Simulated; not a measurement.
## Ti$_{8}$HO$_{16}$ (charge +1): nudged elastic band (part 2 of 3)

Ti$_{8}$HO$_{16}$ (defect cell, 25 atoms in the cell, total charge +1); DFT PBE, scalar-relativistic, plane waves, PAW, no spin polarisation; cutoff 420 eV, 3×3×3 k-mesh, Gaussian smearing of 0.02 eV. The structure derives from an entry of the Crystallography Open Database.

## The program's output, continued
```
NEB image 1
SCF 23 converged in 7 iterations: F = -29135.711195 eV  dr2 = 4.08e-8
NEB image 2
SCF 24 converged in 8 iterations: F = -29135.543672 eV  dr2 = 2.72e-8
NEB image 3
SCF 25 converged in 7 iterations: F = -29135.331903 eV  dr2 = 3.35e-8
NEB image 4
SCF 26 converged in 8 iterations: F = -29135.543672 eV  dr2 = 2.64e-8
NEB image 5
SCF 27 converged in 7 iterations: F = -29135.711195 eV  dr2 = 4.19e-8
NEB iter   5: max|band force component| = 2.635e-1 eV/Å  barrier→ = 0.4195 eV  barrier← = 0.4195 eV  CI = image 3  Δτ_max = 0.0155 Å  (37 SCF iters)
NEB image 1
SCF 28 converged in 7 iterations: F = -29135.713068 eV  dr2 = 7.15e-8
NEB image 2
SCF 29 converged in 8 iterations: F = -29135.552074 eV  dr2 = 4.33e-8
NEB image 3
SCF 30 converged in 7 iterations: F = -29135.336147 eV  dr2 = 8.91e-8
NEB image 4
SCF 31 converged in 8 iterations: F = -29135.552074 eV  dr2 = 4.20e-8
NEB image 5
SCF 32 converged in 7 iterations: F = -29135.713068 eV  dr2 = 7.22e-8
NEB iter   6: max|band force component| = 8.384e-2 eV/Å  barrier→ = 0.4152 eV  barrier← = 0.4152 eV  CI = image 3  Δτ_max = 0.0140 Å  (37 SCF iters)
NEB image 1
SCF 33 converged in 7 iterations: F = -29135.714681 eV  dr2 = 4.73e-8
NEB image 2
SCF 34 converged in 8 iterations: F = -29135.556659 eV  dr2 = 3.13e-8
NEB image 3
SCF 35 converged in 8 iterations: F = -29135.338269 eV  dr2 = 3.11e-8
NEB image 4
SCF 36 converged in 8 iterations: F = -29135.556658 eV  dr2 = 3.00e-8
NEB image 5
SCF 37 converged in 7 iterations: F = -29135.714681 eV  dr2 = 4.67e-8
NEB iter   7: max|band force component| = 1.163e-1 eV/Å  barrier→ = 0.4131 eV  barrier← = 0.4131 eV  CI = image 3  Δτ_max = 0.0070 Å  (38 SCF iters)
NEB image 1
SCF 38 converged in 8 iterations: F = -29135.716116 eV  dr2 = 4.94e-8
NEB image 2
SCF 39 converged in 8 iterations: F = -29135.558881 eV  dr2 = 4.82e-8
NEB image 3
SCF 40 converged in 7 iterations: F = -29135.338958 eV  dr2 = 4.56e-8
NEB image 4
SCF 41 converged in 8 iterations: F = -29135.558881 eV  dr2 = 4.77e-8
NEB image 5
SCF 42 converged in 8 iterations: F = -29135.716116 eV  dr2 = 4.86e-8
NEB iter   8: max|band force component| = 6.791e-2 eV/Å  barrier→ = 0.4124 eV  barrier← = 0.4124 eV  CI = image 3  Δτ_max = 0.0070 Å  (39 SCF iters)
NEB image 1
preconditioner: auto → Resta (q_TF=auto, 2.601 Å⁻¹)  ε∞=8.5  [insulator: Δε(μ)=2.143 eV  Ē_g=9.574 eV  σ=0.020 eV  W_gap=1.00  n_scr=68 (ndim 8)  ℏωp=26.3 eV  f_vac=0.025  D(μ)=0.00/eV (n_scr^D=0)  ε∞_Penn≈8.5]
SCF 43 converged in 7 iterations: F = -29135.717537 eV  dr2 = 7.90e-8
NEB image 2
preconditioner: auto → Resta (q_TF=auto, 2.601 Å⁻¹)  ε∞=8.6  [insulator: Δε(μ)=2.201 eV  Ē_g=9.536 eV  σ=0.020 eV  W_gap=1.00  n_scr=68 (ndim 8)  ℏωp=26.3 eV  f_vac=0.025  D(μ)=0.00/eV (n_scr^D=0)  ε∞_Penn≈8.6]
SCF 44 converged in 7 iterations: F = -29135.560934 eV  dr2 = 2.84e-8
NEB image 3
preconditioner: auto → Resta (q_TF=auto, 2.601 Å⁻¹)  ε∞=8.6  [insulator: Δε(μ)=2.263 eV  Ē_g=9.508 eV  σ=0.020 eV  W_gap=1.00  n_scr=68 (ndim 8)  ℏωp=26.3 eV  f_vac=0.025  D(μ)=0.00/eV (n_scr^D=0)  ε∞_Penn≈8.6]
SCF 45 converged in 6 iterations: F = -29135.339392 eV  dr2 = 5.62e-8
NEB image 4
SCF 46 converged in 7 iterations: F = -29135.560934 eV  dr2 = 2.81e-8
NEB image 5
iter 1 solved again at ethr=1.28e-6 eV; its pass at ethr=3.10e-3 eV (dr2=2.46e-3 eV) is discarded
SCF iter   1: F=—  HF=-29135.718257 eV  |F-HF|=—  |Δ(HF+E_count)|=         —  Δρ=9.42e-4  dr2=2.53e-3  ethr=1.28e-6  ⟨swp⟩=4.7  Hψ=5470  notcnv=0  defer=1
preconditioner: auto → Resta (q_TF=auto, 2.601 Å⁻¹)  ε∞=8.5  [insulator: Δε(μ)=2.143 eV  Ē_g=9.574 eV  σ=0.020 eV  W_gap=1.00  n_scr=68 (ndim 8)  ℏωp=26.3 eV  f_vac=0.024  D(μ)=0.00/eV (n_scr^D=0)  ε∞_Penn≈8.5]
SCF iter   2: F=—  HF=-29135.717886 eV  |F-HF|=—  |Δ(HF+E_count)|=   3.71e-4  Δρ=4.72e-4  dr2=3.57e-4  ethr=1.28e-6  ⟨swp⟩=5.0  Hψ=2693  notcnv=0  defer=6
SCF iter   3: F=—  HF=-29135.717833 eV  |F-HF|=—  |Δ(HF+E_count)|=   5.30e-5  Δρ=2.35e-4  dr2=1.34e-4  ethr=1.86e-7  ⟨swp⟩=2.1  Hψ=2462  notcnv=0
SCF iter   4: F=—  HF=-29135.717793 eV  |F-HF|=—  |Δ(HF+E_count)|=   4.01e-5  Δρ=7.01e-5  dr2=1.33e-5  ethr=6.96e-8  ⟨swp⟩=2.0  Hψ=2352  notcnv=0
SCF iter   5: F=—  HF=-29135.717537 eV  |F-HF|=—  |Δ(HF+E_count)|=   2.56e-4  Δρ=2.75e-5  dr2=1.82e-6  ethr=6.95e-9  ⟨swp⟩=2.0  Hψ=2423  notcnv=0
SCF iter   6: F=—  HF=-29135.717537 eV  |F-HF|=—  |Δ(HF+E_count)|=  5.68e-10  Δρ=1.59e-5  dr2=6.46e-7  ethr=9.50e-10  ⟨swp⟩=2.0  Hψ=2416  notcnv=0
SCF iter   7: F=-29135.717537 eV  HF=-29135.717537 eV  |F-HF|=1.96e-8  |Δ(HF+E_count)|=   3.34e-8  Δρ=5.32e-6  dr2=7.66e-8  ethr=5.21e-11  ⟨swp⟩=3.4  Hψ=6446  notcnv=0
SCF 47 converged in 7 iterations: F = -29135.717537 eV  dr2 = 7.66e-8
NEB image 1
NSCF: frozen V_eff on 14 k-points
NEB image 2
NSCF: frozen V_eff on 14 k-points
NEB image 4
NSCF: frozen V_eff on 14 k-points
NEB image 5
NSCF: frozen V_eff on 14 k-points
NEB image 3
NSCF: frozen V_eff on 14 k-points
the band table was solved once a step of the walk had ended and its energy, with any forces and stress, was formed, with the checks that follow a solve (6498 applications of the Hamiltonian). They found nothing against the state; the energy, forces and stress were not computed again (output.eigenvalues in the input reference)
NEB iter   9: max|band force component| = 3.830e-2 eV/Å  barrier→ = 0.4120 eV  barrier← = 0.4120 eV  CI = image 3  Δτ_max = 0.0000 Å  (34 SCF iters)
```

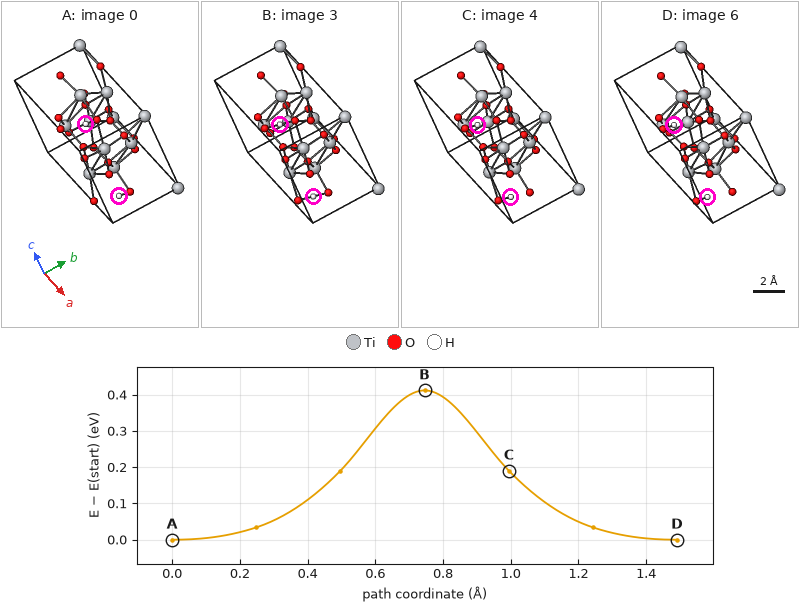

Images of the last band (counted from 0; ball-and-stick, reduced simulation cell, seen at an oblique angle), with the moving atom and its periodic copies ringed, above the energy along the path; the line is a cubic interpolation that uses the forces. The highest image is number 3, 0.412 eV above the start and 0.412 eV above the end (the climbing image); start and end have the same energy. The path is 1.49 Å long, and H25 moves most (0.90 Å). The band converged in 9 iterations.

```
SCF converged after 6 iterations
Free energy (F): -29135.339392 eV
Harris-Foulkes:  -29135.339392 eV  (|F-HF|=5.75e-10)
Internal energy: -29135.339392 eV  (E = F + TS)
E sigma→0 (E₀):  -29135.339392 eV
Fermi energy:    9.677246 eV
--- Per-component energies (eV) ---
  E_band       = -1618.558445
  E_kinetic    = 4975.290610
  E_local      = -12457.835261  (includes V_loc(G=0)·N_el)
  E_nonlocal   = 784.021202
  E_hartree    = 4735.627263
  E_xc         = -1968.729239
  E_vxc        = -2493.045791  (∫ρ·V_xc dr)
  E_paw        = -10884.332910  (= ΣΔE_a)
  E_vpaw       = -1898.280510  (= ΣTr[D̂ρ^β])
  E_aug_tail   = 0.039409  (compensation charges beyond the density's cutoff)
  E_ewald      = -14319.420467
  E_smearing   = -0.000000  (= −TS)
  E_closure    = 0.000000  (closes the sum)
  E_deformation_potential = 18.577025  (in the stress; not in F)
  Σ components = -29135.339392   (vs F -29135.339392, Δ=0.00e0)
--- Forces (eV/Å), atoms counted from 1 ---
  atom   1  Ti     0.00000051    -0.00000050    -0.00000370
  atom   2  Ti    -0.00527917     0.00898739     0.00007580
  atom   3  Ti     0.00000099    -0.00000030     0.00000341
  atom   4  Ti     0.00527954    -0.00898768    -0.00007592
  atom   5  Ti    -0.00352384    -0.00700205     0.00467269
  atom   6  Ti    -0.00435015    -0.00699459    -0.00480885
  atom   7  Ti     0.00434880     0.00699488     0.00480921
  atom   8  Ti     0.00352252     0.00700092    -0.00467326
  atom   9  O      0.00205082    -0.00117082     0.00282332
  atom  10  O      0.00281018     0.00526447    -0.00009316
  atom  11  O      0.00185091    -0.00138596    -0.00296569
  atom  12  O      0.00639751    -0.00649101     0.00009834
  atom  13  O      0.00199576    -0.00463143    -0.00452055
  atom  14  O      0.00234337    -0.00491870     0.00452708
  atom  15  O     -0.00244469     0.00021872    -0.00094068
  atom  16  O     -0.00217738     0.00009081     0.00077880
  atom  17  O     -0.00205026     0.00117066    -0.00281790
  atom  18  O     -0.00640232     0.00648468    -0.00009877
  atom  19  O     -0.00185084     0.00138582     0.00296156
  atom  20  O     -0.00280295    -0.00525865     0.00009262
  atom  21  O      0.00217591    -0.00008877    -0.00077582
  atom  22  O      0.00244418    -0.00021779     0.00093765
  atom  23  O     -0.00234335     0.00491812    -0.00452930
  atom  24  O     -0.00199548     0.00463078     0.00452313
  atom  25  H     -0.00000058    -0.00000011    -0.00000000
  max |Σ_I F_I| component: 1.11e-6 eV/Å
--- Band table (eV; the first three rows and the last of 14) ---
  k-point 0: bands = ["-48.0645", "-48.0617", "-48.0257", "-48.0123", "-48.0019", "-47.9877", "-47.8488", "-47.8471", "-24.5534", "-24.5237", "-24.3963", "-24.3889", "-24.3429", "-24.3343", "-24.3301", "-24.3153", "-24.2943", "-24.2549", "-24.2314", "-24.2228", "-24.2194", "-24.2027", "-24.2019", "-24.1935", "-24.1920", "-24.1752", "-24.1295", "-24.0950", "-24.0920", "-24.0533", "-24.0516", "-24.0488", "-9.5029", "-8.5893", "-8.1923", "-8.1804", "-8.1377", "-8.1069", "-8.0777", "-7.9404", "-7.8545", "-7.8414", "-7.8272", "-7.7939", "-7.7275", "-7.7014", "-7.5437", "-7.3838", "2.6521", "3.3113", "3.7571", "3.9984", "4.0897", "4.0968", "4.1417", "4.1837", "4.2668", "4.3254", "4.4525", "4.5428", "4.6107", "5.0482", "5.1609", "5.2099", "5.2242", "5.3194", "5.3617", "5.4457", "5.8504", "5.9522", "5.9999", "6.0785", "6.2411", "6.3306", "6.3627", "6.4061", "6.6522", "6.7016", "6.8079", "6.8119", "6.9569", "7.0689", "7.0776", "7.1012", "7.1120", "7.2980", "7.3030", "7.4013", "7.4190", "7.4302", "7.4443", "7.5655", "8.1835", "8.2050", "8.3428", "8.5465", "10.8080", "11.0238", "11.1911", "11.3211", "11.3439", "11.3783", "11.3988", "11.5704", "11.6253", "11.6702", "11.7513", "11.7874", "11.8247", "11.9208", "11.9663", "12.0366", "12.0842", "12.0891", "12.2464", "12.2475", "12.2659", "12.6069", "12.6154", "12.9972", "13.3900"]
  k-point 1: bands = ["-48.0630", "-48.0630", "-48.0241", "-48.0173", "-47.9965", "-47.9900", "-47.8483", "-47.8475", "-24.5264", "-24.4986", "-24.4589", "-24.4365", "-24.3516", "-24.3343", "-24.3337", "-24.3103", "-24.2413", "-24.2374", "-24.2287", "-24.2230", "-24.2151", "-24.2053", "-24.1972", "-24.1876", "-24.1830", "-24.1540", "-24.1493", "-24.0959", "-24.0922", "-24.0820", "-24.0513", "-24.0497", "-9.3251", "-8.6385", "-8.5350", "-8.4876", "-8.2113", "-7.9882", "-7.9268", "-7.8523", "-7.8216", "-7.7890", "-7.7589", "-7.6974", "-7.6870", "-7.6437", "-7.5361", "-7.4976", "2.7170", "3.5809", "3.6025", "3.6781", "4.0001", "4.2099", "4.2709", "4.3129", "4.4213", "4.4570", "4.5872", "4.7427", "4.7522", "4.8840", "4.8910", "4.9333", "5.0745", "5.1052", "5.2397", "5.5155", "5.5386", "5.7873", "5.8292", "6.1722", "6.2029", "6.3435", "6.3817", "6.4338", "6.5132", "6.7447", "6.8454", "6.9879", "6.9892", "7.0817", "7.1327", "7.3164", "7.3237", "7.3993", "7.4269", "7.4593", "7.5312", "7.5743", "7.7193", "7.8368", "7.9135", "7.9525", "7.9821", "8.4901", "10.9066", "11.0043", "11.1198", "11.2031", "11.3167", "11.3269", "11.3331", "11.4861", "11.5530", "11.5546", "11.6908", "11.7046", "11.8257", "11.8355", "12.0210", "12.0997", "12.1292", "12.1392", "12.1804", "12.3114", "12.6109", "12.6438", "12.7176", "13.0506", "13.5244"]
  k-point 2: bands = ["-48.0636", "-48.0622", "-48.0238", "-48.0178", "-47.9964", "-47.9901", "-47.8484", "-47.8475", "-24.5282", "-24.5062", "-24.4577", "-24.4449", "-24.3303", "-24.3247", "-24.3129", "-24.3095", "-24.2482", "-24.2377", "-24.2302", "-24.2251", "-24.2178", "-24.2101", "-24.2047", "-24.1910", "-24.1807", "-24.1563", "-24.1426", "-24.1049", "-24.0997", "-24.0798", "-24.0512", "-24.0495", "-9.3485", "-8.6770", "-8.3792", "-8.1909", "-8.1243", "-8.0872", "-8.0581", "-7.9360", "-7.9129", "-7.8797", "-7.7585", "-7.6933", "-7.6836", "-7.6240", "-7.5541", "-7.5456", "2.7449", "3.5762", "3.7949", "4.0784", "4.1771", "4.2450", "4.2595", "4.3577", "4.4578", "4.5703", "4.6337", "4.6465", "4.6801", "4.7838", "4.8135", "4.9940", "5.1355", "5.2552", "5.3511", "5.4452", "5.7757", "5.8841", "5.9369", "6.0429", "6.1271", "6.2785", "6.3580", "6.4852", "6.5428", "6.5843", "6.6312", "6.7340", "6.7768", "6.8277", "6.9445", "7.1126", "7.1833", "7.3098", "7.3182", "7.4161", "7.4249", "7.5885", "7.6082", "7.7931", "7.8052", "8.0135", "8.0693", "8.4244", "10.9382", "11.0702", "11.1514", "11.2153", "11.3073", "11.3711", "11.5230", "11.5350", "11.6444", "11.7431", "11.8002", "11.8448", "11.9108", "11.9275", "11.9876", "12.0465", "12.1725", "12.2038", "12.2345", "12.3880", "12.5532", "12.6125", "12.7985", "12.9814", "13.5832"]
  k-point 13: bands = ["-48.0630", "-48.0624", "-48.0242", "-48.0177", "-47.9965", "-47.9901", "-47.8484", "-47.8475", "-24.5332", "-24.5070", "-24.4655", "-24.4455", "-24.3219", "-24.3114", "-24.2997", "-24.2842", "-24.2508", "-24.2439", "-24.2364", "-24.2318", "-24.2211", "-24.2115", "-24.2093", "-24.1983", "-24.1810", "-24.1552", "-24.1416", "-24.1061", "-24.0990", "-24.0807", "-24.0549", "-24.0543", "-9.2083", "-8.5705", "-8.4970", "-8.3574", "-8.2196", "-8.1280", "-8.0559", "-7.9770", "-7.8726", "-7.7648", "-7.7224", "-7.6766", "-7.6651", "-7.6455", "-7.5983", "-7.5345", "2.7173", "3.9001", "4.0401", "4.1163", "4.1631", "4.2611", "4.3186", "4.4427", "4.5397", "4.6630", "4.7320", "4.7625", "4.7667", "4.8919", "4.9691", "5.0021", "5.1037", "5.2942", "5.4335", "5.4652", "5.5996", "5.6731", "5.7390", "5.8718", "6.0381", "6.0677", "6.2231", "6.3448", "6.4124", "6.4202", "6.5015", "6.5503", "6.6696", "6.7428", "6.8879", "7.0073", "7.1365", "7.2198", "7.2604", "7.3887", "7.4677", "7.5809", "7.7345", "7.8741", "7.9562", "8.0465", "8.1536", "8.2743", "10.9621", "11.0061", "11.0942", "11.2537", "11.2976", "11.4155", "11.5566", "11.6016", "11.7049", "11.7451", "11.8494", "11.9143", "11.9762", "12.0195", "12.0743", "12.1654", "12.1813", "12.3272", "12.3727", "12.5210", "12.5552", "12.6313", "12.7097", "12.8080", "13.7177"]
this run last wrote the band of iteration 9 to [file]
```

A run of the PBE path search behind this (25 atoms in its input) needed 38 min on 4 threads of Arm Neoverse N1, with a peak memory of 2.6 GiB. Command: `dft run input.yaml --threads 4 --pin off --max-ram 10240MiB --backend cpu --events-out ev --progress --plain --runs-dir out`. The host was shared, and the program was a development build.
